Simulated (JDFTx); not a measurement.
Run report: Ti, geometry relaxation

Ti (Im-3m, 1 atom in the cell), computed with Kohn-Sham DFT of a periodic cell, revPBE, PseudoDojo-SR-PBE-0.5-standard, no spin polarisation (JDFTx 1.7.0 (patched build)).

The structure derives from an entry of the Crystallography Open Database.

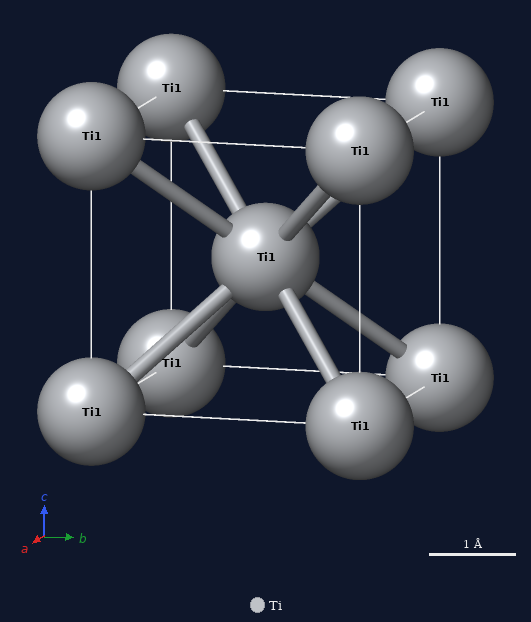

Fig. 1: The input geometry (ball-and-stick view of the cell 2 times as large as that of the calculation, set on its symmetry axes, seen slightly off an axis; atoms are numbered from 1 in the order of the input).

Key numbers

| quantity | value |
| --- | --- |
| outcome | converged |
| space group (tolerance 0.01 Å) | Im-3m (229) |
| electrons treated | 12 |
| free energy | −1586.5388 eV |
| Fermi energy | 12.975 eV |
| gap on the k-point mesh | none (metallic) |
| pressure | −0.02 GPa |
| final volume | 17.64 Å³ |
| largest force (length of the vector) at the end | under 0.001 eV/Å |
| final cell | a = 2.841 Å, b = 2.841 Å, c = 2.841 Å, α = 109.47°, β = 109.47°, γ = 109.47° |
| hardware | 1 thread of Arm Neoverse V1, 24 GiB of memory available, shared host |
| wall time | 50 s |
| peak memory | 0.07 GiB |

The input
```
lattice \
   -3.1010405705     3.1010405705     3.1010405705 \
    3.1010405705    -3.1010405705     3.1010405705 \
    3.1010405705     3.1010405705    -3.1010405705
coords-type Lattice
ion Ti     0.0000000000     0.0000000000     0.0000000000 1

ion-species pseudo/Ti.upf
elec-cutoff 42
elec-ex-corr gga-x-pbe-r gga-c-pbe
kpoint-folding 11 11 11
elec-smearing Fermi 0.0018374661
elec-n-bands 11
electronic-SCF nIterations 100 energyDiffThreshold 1e-09
electronic-minimize nIterations 30 energyDiffThreshold 1e-7
forces-output-coords Cartesian
lattice-minimize nIterations 40 energyDiffThreshold 1e-6

dump-name run.$VAR
dump End Ecomponents EigStats BandEigs Kpoints Forces Stress
```

Run as:
```bash
jdftx -c 1 -i Ti.in -o Ti.out
```

What the program printed
```
*************** JDFTx 1.7.0 (patched build) ***************

Input parsed successfully to the following command list (including defaults):
[... the input with its defaults ...]

---------- Setting up symmetries ----------

Found 48 point-group symmetries of the bravais lattice
Found 48 space-group symmetries with basis
Applied RMS atom displacement 0 bohrs to make symmetries exact.

---------- Initializing the Grid ----------
R =
[     -3.10104      3.10104      3.10104  ]
[      3.10104     -3.10104      3.10104  ]
[      3.10104      3.10104     -3.10104  ]
unit cell volume = 119.284
G =
[ -2.74533e-17    1.01308    1.01308  ]
[    1.01308 -2.74533e-17    1.01308  ]
[    1.01308    1.01308 -2.74533e-17  ]
Minimum fftbox size, Smin = [  32  32  32  ]
Chosen fftbox size, S = [  32  32  32  ]

---------- Exchange Correlation functional ----------
Initialized LibXC exchange functional 'Revised PBE from Zhang & Yang'
Initialized LibXC correlation functional 'Perdew, Burke & Ernzerhof'

---------- Setting up pseudopotentials ----------
Width of ionic core gaussian charges (only for fluid interactions / plotting) set to 0

Reading pseudopotential file 'pseudo/Ti.upf':
  'Ti' pseudopotential, 'PBE' functional
  Generated using ONCVPSP code by D. R. Hamann
  12 valence electrons, 4 orbitals, 6 projectors, 1001 radial grid points, with lMax = 2
    3S    l: 0   occupation:  2.0   eigenvalue: -2.301740
    3P    l: 1   occupation:  6.0   eigenvalue: -1.428110
    3D    l: 2   occupation:  2.0   eigenvalue: -0.156511
    4S    l: 0   occupation:  2.0   eigenvalue: -0.164159
  Core radius for overlap checks: 1.61 bohrs.

Initialized 1 species with 1 total atoms.

Folded 1 k-points by 11x11x11 to 1331 k-points.

---------- Setting up k-points, bands, fillings ----------
Reduced to 56 k-points under symmetry.
Computing the number of bands and number of electrons
Calculating initial fillings.
nElectrons:  12.000000   nBands: 11   nStates: 56

----- Setting up reduced wavefunction bases (one per k-point) -----
average nbasis = 1551.176 , ideal nbasis = 1550.780

---------- Setting up ewald sum ----------
Optimum gaussian width for ewald sums = 1.936223 bohr.
Real space sum over 2197 unit cells with max indices [  6  6  6  ]
Reciprocal space sum over 2197 terms with max indices [  6  6  6  ]

---------- Allocating electronic variables ----------
Initializing wave functions:  linear combination of atomic orbitals
Note: number of bands (11) exceeds available atomic orbitals (10)
Ti pseudo-atom occupations:   s ( 2 2 )  p ( 6 )  d ( 2 )
	FillingsUpdate:  mu: +0.534568879  nElectrons: 12.000000
LCAOMinimize: Iter:   0  F: -58.2623765401127969  |grad|_K:  6.781e-04  alpha:  1.000e+00
	FillingsUpdate:  mu: +0.526359211  nElectrons: 12.000000
LCAOMinimize: Iter:   1  F: -58.2633940066979932  |grad|_K:  3.980e-06  alpha:  6.621e-01  linmin: -1.068e-02  cgtest:  1.073e-01
LCAOMinimize: Encountered beta<0, resetting CG.
	FillingsUpdate:  mu: +0.526352064  nElectrons: 12.000000
LCAOMinimize: Iter:   2  F: -58.2633940614984098  |grad|_K:  1.904e-07  alpha:  1.021e+00  linmin: -6.284e-03  cgtest:  2.652e-02
	FillingsUpdate:  mu: +0.526354387  nElectrons: 12.000000
LCAOMinimize: Iter:   3  F: -58.2633940615837815  |grad|_K:  2.225e-08  alpha:  7.089e-01  linmin:  2.599e-02  cgtest: -1.812e-01
LCAOMinimize: Converged (|Delta F|<1.000000e-06 for 2 iters).

--------- Lattice Minimization ---------

-------- Electronic minimization -----------
Will mix electronic density at each iteration.
	FillingsUpdate:  mu: +0.526354387  nElectrons: 12.000000
	FillingsUpdate:  mu: +0.504110794  nElectrons: 12.000000
SCF: Cycle:  0   F: -58.282777565867420   dF: -1.938e-02   |Residual|: 1.344e-01   |deigs|: 4.649e-02
	FillingsUpdate:  mu: +0.478946118  nElectrons: 12.000000
SCF: Cycle:  1   F: -58.303726472022966   dF: -2.095e-02   |Residual|: 1.876e-02   |deigs|: 4.371e-02
	FillingsUpdate:  mu: +0.475328882  nElectrons: 12.000000
SCF: Cycle:  2   F: -58.304189667583842   dF: -4.632e-04   |Residual|: 9.948e-03   |deigs|: 5.731e-03
	FillingsUpdate:  mu: +0.476481443  nElectrons: 12.000000
SCF: Cycle:  3   F: -58.304190386595238   dF: -7.190e-07   |Residual|: 5.615e-03   |deigs|: 2.388e-03
	FillingsUpdate:  mu: +0.475867214  nElectrons: 12.000000
SCF: Cycle:  4   F: -58.304220915752580   dF: -3.053e-05   |Residual|: 1.532e-03   |deigs|: 1.088e-03
	FillingsUpdate:  mu: +0.475968403  nElectrons: 12.000000
SCF: Cycle:  5   F: -58.304220922276734   dF: -6.524e-09   |Residual|: 1.366e-03   |deigs|: 1.377e-04
	FillingsUpdate:  mu: +0.475753007  nElectrons: 12.000000
SCF: Cycle:  6   F: -58.304223441363860   dF: -2.519e-06   |Residual|: 1.550e-04   |deigs|: 3.777e-04
	FillingsUpdate:  mu: +0.475741782  nElectrons: 12.000000
SCF: Cycle:  7   F: -58.304223510136822   dF: -6.877e-08   |Residual|: 1.299e-04   |deigs|: 2.707e-05
	FillingsUpdate:  mu: +0.475729837  nElectrons: 12.000000
SCF: Cycle:  8   F: -58.304223529503091   dF: -1.937e-08   |Residual|: 1.029e-04   |deigs|: 1.728e-05
	FillingsUpdate:  mu: +0.475742904  nElectrons: 12.000000
SCF: Cycle:  9   F: -58.304223540450089   dF: -1.095e-08   |Residual|: 3.719e-05   |deigs|: 2.131e-05
	FillingsUpdate:  mu: +0.475739652  nElectrons: 12.000000
SCF: Cycle: 10   F: -58.304223539529218   dF: +9.209e-10   |Residual|: 5.810e-05   |deigs|: 8.638e-06
	FillingsUpdate:  mu: +0.475746297  nElectrons: 12.000000
SCF: Cycle: 11   F: -58.304223542360177   dF: -2.831e-09   |Residual|: 2.701e-05   |deigs|: 1.538e-05
	FillingsUpdate:  mu: +0.475749238  nElectrons: 12.000000
SCF: Cycle: 12   F: -58.304223543036173   dF: -6.760e-10   |Residual|: 1.048e-05   |deigs|: 8.517e-06
	FillingsUpdate:  mu: +0.475750511  nElectrons: 12.000000
SCF: Cycle: 13   F: -58.304223543147508   dF: -1.113e-10   |Residual|: 4.201e-06   |deigs|: 3.836e-06
SCF: Converged (|Delta E|<1.000000e-09 for 2 iters).

Setting wave functions to eigenvectors of Hamiltonian
# Lattice vectors:
R =
[     -3.10104      3.10104      3.10104  ]
[      3.10104     -3.10104      3.10104  ]
[      3.10104      3.10104     -3.10104  ]
unit cell volume = 119.284

# Strain tensor in Cartesian coordinates:
[            0            0            0  ]
[            0            0            0  ]
[            0            0            0  ]

# Stress tensor in Cartesian coordinates [Eh/a0^3]:
[  7.39409e-06            0            0  ]
[            0  7.39409e-06            0  ]
[            0            0  7.39409e-06  ]

# Ionic positions in lattice coordinates:
ion Ti   0.000000000000000   0.000000000000000   0.000000000000000 1

# Forces in Cartesian coordinates:
force Ti   0.000000000000000   0.000000000000000   0.000000000000000 1

# Energy components:
   Eewald =      -42.2478846064201576
       EH =       12.2592115160579205
     Eloc =      -44.7418147903082399
      Enl =        0.5551895411117627
      Exc =       -8.7439424004761861
 Exc_core =        1.0640161779865127
       KE =       23.5518426531845115
-------------------------------------
     Etot =      -58.3033819088638836
       TS =        0.0008416342836258
-------------------------------------
        F =      -58.3042235431475078

LatticeMinimize: Iter:   0  F: -58.304223543147508  |grad|_K:  3.103e-04

#--- Lowdin population analysis ---
# oxidation-state Ti +0.128

-------- Electronic minimization -----------
Will mix electronic density at each iteration.
	FillingsUpdate:  mu: +0.475750511  nElectrons: 12.000000
	FillingsUpdate:  mu: +0.475809828  nElectrons: 12.000000
SCF: Cycle:  0   F: -58.304223632587394   dF: -4.823e-09   |Residual|: 1.222e-05   |deigs|: 2.424e-06
	FillingsUpdate:  mu: +0.475812201  nElectrons: 12.000000
SCF: Cycle:  1   F: -58.304223634945323   dF: -2.358e-09   |Residual|: 4.849e-06   |deigs|: 5.801e-06
	FillingsUpdate:  mu: +0.475812238  nElectrons: 12.000000
SCF: Cycle:  2   F: -58.304223634990500   dF: -4.518e-11   |Residual|: 2.666e-06   |deigs|: 2.043e-06
	FillingsUpdate:  mu: +0.475812380  nElectrons: 12.000000
SCF: Cycle:  3   F: -58.304223635005194   dF: -1.469e-11   |Residual|: 4.349e-07   |deigs|: 1.242e-05
SCF: Converged (|Delta E|<1.000000e-09 for 2 iters).

Setting wave functions to eigenvectors of Hamiltonian
LatticeMinimize: 	Wolfe criterion not satisfied: alpha: 1  (E-E0)/|gdotd0|: -0.953781  gdotd/gdotd0: 0.93114 (taking cubic step)

-------- Electronic minimization -----------
Will mix electronic density at each iteration.
	FillingsUpdate:  mu: +0.475812380  nElectrons: 12.000000
	FillingsUpdate:  mu: +0.475927555  nElectrons: 12.000000
SCF: Cycle:  0   F: -58.304223798092210   dF: -2.318e-08   |Residual|: 3.029e-05   |deigs|: 1.247e-05
	FillingsUpdate:  mu: +0.475933481  nElectrons: 12.000000
SCF: Cycle:  1   F: -58.304223804040028   dF: -5.948e-09   |Residual|: 8.617e-06   |deigs|: 1.061e-05
	FillingsUpdate:  mu: +0.475934768  nElectrons: 12.000000
SCF: Cycle:  2   F: -58.304223804226027   dF: -1.860e-10   |Residual|: 3.703e-06   |deigs|: 3.549e-06
	FillingsUpdate:  mu: +0.475935118  nElectrons: 12.000000
SCF: Cycle:  3   F: -58.304223804275104   dF: -4.908e-11   |Residual|: 4.812e-07   |deigs|: 1.311e-05
SCF: Converged (|Delta E|<1.000000e-09 for 2 iters).

Setting wave functions to eigenvectors of Hamiltonian
# Lattice vectors:
R =
[      -3.1007       3.1007       3.1007  ]
[       3.1007      -3.1007       3.1007  ]
[       3.1007       3.1007      -3.1007  ]
unit cell volume = 119.245

# Strain tensor in Cartesian coordinates:
[ -0.000109192            0            0  ]
[            0 -0.000109192            0  ]
[            0            0 -0.000109192  ]

# Stress tensor in Cartesian coordinates [Eh/a0^3]:
[  6.15045e-06            0            0  ]
[            0  6.15045e-06            0  ]
[            0            0  6.15045e-06  ]

# Ionic positions in lattice coordinates:
ion Ti   0.000000000000000   0.000000000000000   0.000000000000000 1

# Forces in Cartesian coordinates:
force Ti  -0.000000000000000  -0.000000000000000  -0.000000000000000 1

# Energy components:
   Eewald =      -42.2524982257221282
       EH =       12.2570250509202552
     Eloc =      -44.7352197201390425
      Enl =        0.5551798022592788
      Exc =       -8.7440617441951947
 Exc_core =        1.0640161848634122
       KE =       23.5521760203262431
-------------------------------------
     Etot =      -58.3033826316871853
       TS =        0.0008411725879215
-------------------------------------
        F =      -58.3042238042751038

LatticeMinimize: Iter:   1  F: -58.304223804275104  |grad|_K:  2.581e-04  alpha:  3.000e+00  linmin: -1.000e+00

#--- Lowdin population analysis ---
# oxidation-state Ti +0.128

-------- Electronic minimization -----------
Will mix electronic density at each iteration.
	FillingsUpdate:  mu: +0.475935118  nElectrons: 12.000000
	FillingsUpdate:  mu: +0.476754041  nElectrons: 12.000000
SCF: Cycle:  0   F: -58.304224357624371   dF: -1.390e-06   |Residual|: 2.222e-04   |deigs|: 1.140e-05
	FillingsUpdate:  mu: +0.476797951  nElectrons: 12.000000
SCF: Cycle:  1   F: -58.304224447235370   dF: -8.961e-08   |Residual|: 6.105e-05   |deigs|: 7.156e-05
	FillingsUpdate:  mu: +0.476807300  nElectrons: 12.000000
SCF: Cycle:  2   F: -58.304224452959303   dF: -5.724e-09   |Residual|: 2.918e-05   |deigs|: 1.465e-05
	FillingsUpdate:  mu: +0.476808489  nElectrons: 12.000000
SCF: Cycle:  3   F: -58.304224454236646   dF: -1.277e-09   |Residual|: 4.539e-06   |deigs|: 8.427e-06
	FillingsUpdate:  mu: +0.476808839  nElectrons: 12.000000
SCF: Cycle:  4   F: -58.304224454536957   dF: -3.003e-10   |Residual|: 3.144e-06   |deigs|: 1.038e-05
	FillingsUpdate:  mu: +0.476809529  nElectrons: 12.000000
SCF: Cycle:  5   F: -58.304224454635730   dF: -9.877e-11   |Residual|: 2.350e-06   |deigs|: 1.631e-05
SCF: Converged (|Delta E|<1.000000e-09 for 2 iters).

Setting wave functions to eigenvectors of Hamiltonian
# Lattice vectors:
R =
[      -3.0991       3.0991       3.0991  ]
[       3.0991      -3.0991       3.0991  ]
[       3.0991       3.0991      -3.0991  ]
unit cell volume = 119.06

# Strain tensor in Cartesian coordinates:
[ -0.000626787            0            0  ]
[            0 -0.000626787            0  ]
[            0            0 -0.000626787  ]

# Stress tensor in Cartesian coordinates [Eh/a0^3]:
[  8.25374e-07            0            0  ]
[            0  8.25374e-07            0  ]
[            0            0  8.25374e-07  ]

# Ionic positions in lattice coordinates:
ion Ti   0.000000000000000   0.000000000000000   0.000000000000000 1

# Forces in Cartesian coordinates:
force Ti   0.000000000000000  -0.000000000000000  -0.000000000000000 1

# Energy components:
   Eewald =      -42.2743816599646607
       EH =       12.2467900671006227
     Eloc =      -44.7041934050889225
      Enl =        0.5550768955558302
      Exc =       -8.7446530652373635
 Exc_core =        1.0640162125370567
       KE =       23.5539594640019168
-------------------------------------
     Etot =      -58.3033854910955114
       TS =        0.0008389635402161
-------------------------------------
        F =      -58.3042244546357296

LatticeMinimize: Iter:   2  F: -58.304224454635730  |grad|_K:  3.458e-05  alpha:  1.000e+00  linmin: -1.000e+00
LatticeMinimize: Converged (|Delta F|<1.000000e-06 for 2 iters).

#--- Lowdin population analysis ---
# oxidation-state Ti +0.127

Dumping 'run.eigStats' ...
	eMin: -1.602433 at state 0 ( [ +0.000000 +0.000000 +0.000000 ] spin 0 )
	HOMO: +0.476676 at state 17 ( [ +0.090909 +0.090909 +0.181818 ] spin 0 )
	mu  : +0.476810
	LUMO: +0.477078 at state 33 ( [ +0.090909 -0.454545 -0.454545 ] spin 0 )
	eMax: +1.113808 at state 0 ( [ +0.000000 +0.000000 +0.000000 ] spin 0 )
	HOMO-LUMO gap: +0.000402
	Optical gap  : +0.000836 at state 33 ( [ +0.090909 -0.454545 -0.454545 ] spin 0 )
Done!
```

Trajectory as extended XYZ (Å, eV, eV/Å), 3 frames, from step=0 to step=2
```
1
Lattice="-1.6410 1.6410 1.6410 1.6410 -1.6410 1.6410 1.6410 1.6410 -1.6410" Properties=species:S:1:pos:R:3:forces:R:3 step=0 energy=-1586.53875
Ti    0.0000    0.0000    0.0000    0.0000   0.0000   0.0000
1
Lattice="-1.6408 1.6408 1.6408 1.6408 -1.6408 1.6408 1.6408 1.6408 -1.6408" Properties=species:S:1:pos:R:3:forces:R:3 step=1 energy=-1586.53875
Ti    0.0000    0.0000    0.0000    0.0000   0.0000   0.0000
1
Lattice="-1.6400 1.6400 1.6400 1.6400 -1.6400 1.6400 1.6400 1.6400 -1.6400" Properties=species:S:1:pos:R:3:forces:R:3 step=2 energy=-1586.53877
Ti    0.0000    0.0000    0.0000    0.0000   0.0000   0.0000
```
